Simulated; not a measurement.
## Single-point calculation of AlP

AlP (Imm2, 2 atoms in the cell), computed with DFT, r2SCAN, dispersion d3bjatm, plane waves, PAW, no spin polarisation.

The structure derives from an entry of the Crystallography Open Database. Figures and captions count atoms from 1; the log counts them from 0 in places.

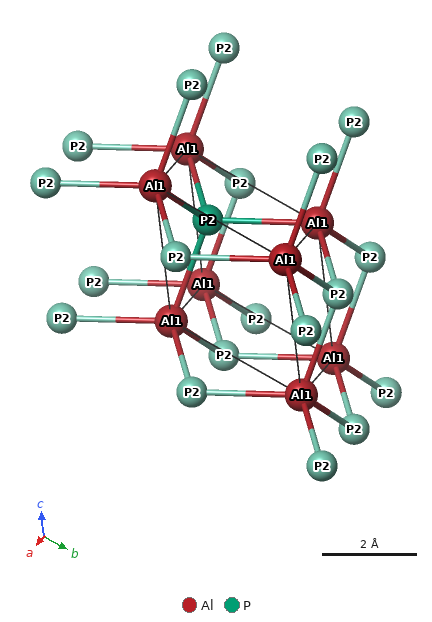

Figure 1. The structure (ball-and-stick view of the reduced cell, seen slightly off an axis; neighbours outside the cell are drawn fainter; atoms are numbered from 1 in the order of the input). An atom can appear more than once, as a periodic image. Near neighbours in the periodic cell (some may lie outside the picture): Al has 4 P at 2.36 to 2.37 Å; P has 4 Al at 2.36 to 2.37 Å.

**Key numbers**

```csv
quantity,value
outcome,converged
space group (tolerance 0.01 Å),Imm2 (44)
electrons treated,8
free energy,−1301.3009 eV
Fermi energy,5.822 eV
gap on the k-point mesh,1.86 eV
pressure,−0.22 GPa
largest force (length of the vector),0.002 eV/Å
hardware,"2 threads of Arm Neoverse V1, 24 GiB of memory available, shared host"
wall time,3.1 s (CPU time 6 s)
peak memory,0.41 GiB
```

Settings noted for this run: kpoints.mp_grid.grid set to [4, 2, 6] (from [7, 5, 13]); hamiltonian.dispersion set to d3bjatm. These settings are looser than, or depart from, a standard set-up, so the numbers are not reference values for this system. The program warns: near-symmetries of the structure were not used; the structure was made exactly symmetric; the k-point mesh lowers the symmetry that the run can use. The mesh needn't hold the band edges, so the true gap of this method can differ.

**Input file**
```yaml
crystal:
  lattice:
    - [3.8540855109, 0.0, 8.6478e-06]
    - [-1.0e-10, 5.4504999997, 5.96913e-05]
    - [1.9270471284, -2.7252286564, 1.9431726506]
  atoms:
    - { symbol: Al, position: [-9.565e-07, 0.0006298061, 1.443e-06] }
    - { symbol: P, position: [0.5000009565, 0.7493701939, -1.443e-06] }
basis:
  ecutwfc: 500
kpoints:
  mp_grid: { grid: [4, 2, 6] }
hamiltonian:
  xc: r2scan
  dispersion: d3bjatm
scf:
  occupations: { method: gaussian, width: 0.02 }
output:
  forces: true
  eigenvalues: true
  stress: true
```

Launch command:
```bash
dft run input.yaml --threads 2 --pin off --max-ram 5120MiB --backend cpu --events-out ev --progress --plain --runs-dir out
```

**Log**
```
Warning: the atoms were moved onto the symmetric positions of the space group found under crystal.symmetry.tolerance 1.0e-5 (fractional; no operation is sought that the atoms, as they stand in a round, miss by more than twice it, and no atom is moved by as much as it), and the run uses the moved positions. Before a round's move an operation carried an atom to 1.81e-6 Å from where it should land, the largest such distance. Atom 0 (counting from 0) moved farthest, by 9.06e-7 Å; the longest move in fractions of the cell, of whichever atom, is 0.02 of the tolerance, in 1 round. To run the atoms as typed, lower crystal.symmetry.tolerance until the operations that they miss are no longer found, or set crystal.symmetry.detect: false (a key that needs symmetry detection or time reversal refuses this as the deck is read). The positions used, in the order of the run's atom list: position: [-7.21500000040427e-7, 0.0006298061, 1.443e-6]; position: [0.5000007215, 0.7493701939, -1.443e-6]; The lattice was moved too: crystal.lattice misses the space group found at crystal.symmetry.tolerance 1.0e-5 in a digit that the deck types, which is why this is a warning: making the lattice exact moves one of its numbers by a whole unit of that number's last typed decimal, or more. The operation that it misses by the most changes a squared length by the fraction 8.99e-6. The run uses the lattice that is a stretch of the typed one, with no rotation, onto the one that keeps every operation to a double's rounding (on a very oblique basis the stretch itself rounds by more); the deck's lattice vector that moved farthest moved by 8.66e-6 Å. To run the lattice as typed, set crystal.symmetry.tolerance under 8.98e-6, the least fraction by which an operation that the lattice misses changes a squared length (the same key also sets how far an atom may lie from its image, so lowering it can lose operations that the atoms keep only within it), or set crystal.symmetry.detect: false, as for the atoms. crystal.lattice made exact, in Å and degrees: [[3.854085510909702, 8.284712445327151e-11, -1.2644458736299282e-8], [-1.1696769216161754e-10, 5.4504999997, 5.969130000005408e-5], [1.9270427618885666, -2.725228656358577, 1.9431683203826908]]. Pasted over the deck's crystal.lattice, beside positions in fractional coordinates, it runs the same cell (given as lengths and angles, that cell in the form's own orientation, a rigid turn of the misfit's size from the one run here, for which a checkpoint.post_process_only pass over this run's state can be refused: where this run relaxes nothing, give such a pass this deck's own crystal.lattice, as typed; behind a relaxation, as crystal.lattice, the state's own cell, identity.cell in its checkpoint.json), and a matrix so pasted ends this notice, except on a very skew basis of the lattice, where the rounding of the pasted numbers themselves can read as a misfit: the cell is then moved again, and that move is told again. The lattice as run is in this notice's lattice.as_run_ang field (Run.prep()["deck_notices"] in Python, the deck_notice line of an events file, deck_notices of dft run --dry-run=json, or deck_notices in record.json in the deck's checkpoint.write directory).
Warning: 2 symmetry operations that the atoms keep within the bar at which the run's group was sought (crystal.symmetry.tolerance 1.0e-5, or twice it) were not taken beside the 2 unitary ones that the detection took (of a slab, those that keep its plane). If the more symmetric cell is meant, write the vectors of crystal.lattice to more decimals, or, with the positions in fractional coordinates, give it by lengths and angles (which lays the cell in the standard orientation, to which the deck's other Cartesian keys then refer), with the lengths that are meant to be equal typed equal, the angles likewise, and each angle that the symmetry fixes typed at its exact value (of a frozen-density pass: in the run whose state it reads). The detection then takes those 2 too, where the atoms keep them as a group. The lattice (crystal.lattice as typed, or as saved on a frozen-density pass laid at its state's geometry) misses each of them by more than the tolerance, the farthest off changing a squared length by the fraction 4.5e-5. The run does not impose them: its cell is that one, or, where this deck is also told that its lattice was moved onto its group, that cell laid onto the operations that were taken. If the cell is strained on purpose, what lies past the tolerance is rightly left out.
Warning: crystal.symmetry: narrowed to the stabiliser of the k-point mesh — unitary ops 2 → 1; excluded 1 operation that carries a point of the 4×2×6 mesh (shift [0, 0, 0]) off the mesh (the run samples exactly the mesh kpoints.mp_grid names, as under crystal.symmetry.detect: false, and its converged state has the mesh's symmetry, not the crystal's; ε∞, the Born charges and the force constants of a linear response (`dielectric:` by the response, `phonons.method: dfpt`) are averaged over those of the crystal's operations that the state keeps within a tolerance, where `mesh_tensors`, `unaveraged_element` or `gamma_mean_max_change_ev_ang2` stands beside them; a row that `dielectric.field_direction` solves alone is averaged likewise, with nothing beside; a Γ-centred mesh of equal divisions is mapped onto itself by every operation and keeps the whole group, as does a half-shifted one under kpoints.further_shifts: images)
Engine: dft, aarch64-unknown-linux-gnu
Pseudopotentials: kind: paw
Pseudopotential: Al, paw, valence charge 3, recommended cutoff 500 eV (meta_gga), Al.paw
Pseudopotential: P, paw, valence charge 5, recommended cutoff 500 eV (meta_gga), P.paw
Functional definition: r2SCAN
  parameter k0 = 0.174
  parameter k1 = 0.065
  parameter a1 = 4.9479
  exchange = r2scan_x(k0 = k0, k1 = k1, a1 = a1)
  correlation = r2scan_c
Crystal: 2 atoms, lattice volume = 40.820 Å³
Basis set: ecut = 500 eV, 1021 PW (Γ), exchange–correlation on 120×160×120 points (64 copies of the dense FFT grid, shifted against one another)
Bands: 8, of which v1, the nominal top of the filled ones, is band 4 counted from 1 (3 counted from 0)
Symmetry: 1 space group operations
k-points: 28 of 48 (time reversal used)
Non-local potential: Al, projectors of the file, l = 0: 2, l = 1: 2, l = 2: 1
Non-local potential: P, projectors of the file, l = 0: 2, l = 1: 2, l = 2: 2
PAW form: soft (Blöchl's): semilocal exchange-correlation on the pseudo side does not see the compensation charge
PAW frozen core: Al, regenerated for the run's functional (the file was generated under x = pbe(κ = 0.804, μ = 0.2195149727645171), c = pbe(β = 0.06672455060314922))
PAW frozen core: P, regenerated for the run's functional (the file was generated under x = pbe(κ = 0.804, μ = 0.2195149727645171), c = pbe(β = 0.06672455060314922))
PAW one-centre angular grid: Al, 302 points (default); XC on 160 Gauss nodes
PAW one-centre angular grid: P, 302 points (default); XC on 160 Gauss nodes
Initial density: superposition of atomic densities (neutral atoms: chi_scale 0, normalization atom), corrected by the library's trained network
Initial wavefunctions: pseudopotential atomic-orbital guess
Functional: x = r2scan, c = r2scan; τ floored in thin density (d = 2e-4 eV/Å³)
SCF iter   1: F=—  HF=-1301.268938 eV  |F-HF|=—  |Δ(HF+E_count)|=         —  Δρ=3.03e-3  dr2=3.24e-3  dr2_τ=1.34e-2  ethr=1.77e-3  ⟨swp⟩=6.5  Hψ=2200  notcnv=0
preconditioner: auto → none  [insulator: Δε(μ)=1.809 eV  Ē_g=10.654 eV  σ=0.020 eV  W_gap=1.00  n_scr=8 (ndim 8)  ℏωp=16.4 eV  f_vac=0.000  D(μ)=0.00/eV (n_scr^D=0)  ε∞_Penn≈3.4]
SCF iter   2: F=—  HF=-1301.300858 eV  |F-HF|=—  |Δ(HF+E_count)|=   3.19e-2  Δρ=2.04e-3  dr2=1.39e-3  dr2_τ=1.89e-5  ethr=4.05e-5  ⟨swp⟩=3.1  Hψ=792  notcnv=0
SCF iter   3: F=—  HF=-1301.300959 eV  |F-HF|=—  |Δ(HF+E_count)|=   1.01e-4  Δρ=8.40e-4  dr2=4.79e-4  dr2_τ=4.25e-6  ethr=1.74e-5  ⟨swp⟩=2.0  Hψ=448  notcnv=0
SCF iter   4: F=—  HF=-1301.300932 eV  |F-HF|=—  |Δ(HF+E_count)|=   2.61e-5  Δρ=2.20e-4  dr2=2.81e-5  dr2_τ=2.59e-7  ethr=5.99e-6  ⟨swp⟩=2.6  Hψ=351  notcnv=0
SCF iter   5: F=—  HF=-1301.300939 eV  |F-HF|=—  |Δ(HF+E_count)|=   6.80e-6  Δρ=2.10e-5  dr2=1.89e-7  dr2_τ=8.21e-9  ethr=3.51e-7  ⟨swp⟩=2.4  Hψ=327  notcnv=0
SCF iter   6: F=-1301.300939 eV  HF=-1301.300939 eV  |F-HF|=4.11e-9  |Δ(HF+E_count)|=   8.27e-8  Δρ=4.92e-6  dr2=8.18e-9  dr2_τ=1.69e-10  ethr=1.25e-9  ⟨swp⟩=7.0  Hψ=1436  notcnv=0
SCF 1 converged in 6 iterations: F = -1301.300939 eV  dr2 = 8.18e-9
  greatest PAW one-centre occupation: 0.775 electrons in one spin orbital (limit 2), on the P atom at site 1 (counted from 0), in its partial waves of l = 0
SCF converged after 6 iterations
Free energy (F): -1301.300939 eV
Harris-Foulkes:  -1301.300939 eV  (|F-HF|=4.11e-9)
Internal energy: -1301.300939 eV  (E = F + TS)
E sigma→0 (E₀):  -1301.300939 eV
Fermi energy:    5.821923 eV
--- Per-component energies (eV) ---
  E_band       = 2.196426
  E_kinetic    = 94.262554
  E_local      = -81.903337  (includes V_loc(G=0)·N_el)
  E_nonlocal   = 43.348769
  E_hartree    = 25.304254
  E_xc         = -95.771896
  E_vxc        = -96.820141  (∫ρ·V_xc dr)
  E_paw        = -1049.092728  (= ΣΔE_a)
  E_vpaw       = -11.375921  (= ΣTr[D̂ρ^β])
  E_aug_tail   = -0.000000  (compensation charges beyond the density's cutoff)
  E_vtau       = 4.075795  (kinetic-family band-sum trace: ∫τ·v_τ [+ j·A + Jᵃ·Aᵃ] dr)
  E_ewald      = -237.036419
  E_disp       = -0.261185  (pairwise vdW)
  E_core_change = -0.150950  (= ΣΔE_core)
  E_smearing   = -0.000000  (= −TS)
  E_closure    = 0.000000  (closes the sum)
  Σ components = -1301.300939   (vs F -1301.300939, Δ=0.00e0)
--- Forces (eV/Å), atoms counted from 1 ---
  atom   1  Al    -0.00000098     0.00156206     0.00012186
  atom   2  P     -0.00000003    -0.00155641    -0.00012218
  max |Σ_I F_I| component: 5.65e-6 eV/Å
--- Stress (GPa, compression-positive) ---
        0.740895      -0.000017       0.019281
       -0.000017      -0.377443      -0.001910
        0.019280      -0.001910      -1.037036
  P = ⅓ Tr σ = -0.2245 GPa (-2.245 kbar)
--- Band table (eV; the first three rows and the last of 28) ---
  k-point 0: bands = ["-7.1125", "4.8225", "4.8764", "4.8910", "8.8289", "9.7648", "9.8239", "9.8700"]
  k-point 1: bands = ["-6.3152", "1.7714", "3.2039", "4.5592", "9.7422", "10.4158", "10.6481", "11.5722"]
  k-point 2: bands = ["-4.8709", "-0.1257", "1.2431", "3.3641", "8.1018", "11.6541", "13.0024", "13.2998"]
  k-point 27: bands = ["-5.3595", "-0.7917", "4.0188", "4.0804", "8.1307", "10.0067", "10.0863", "13.7724"]
```
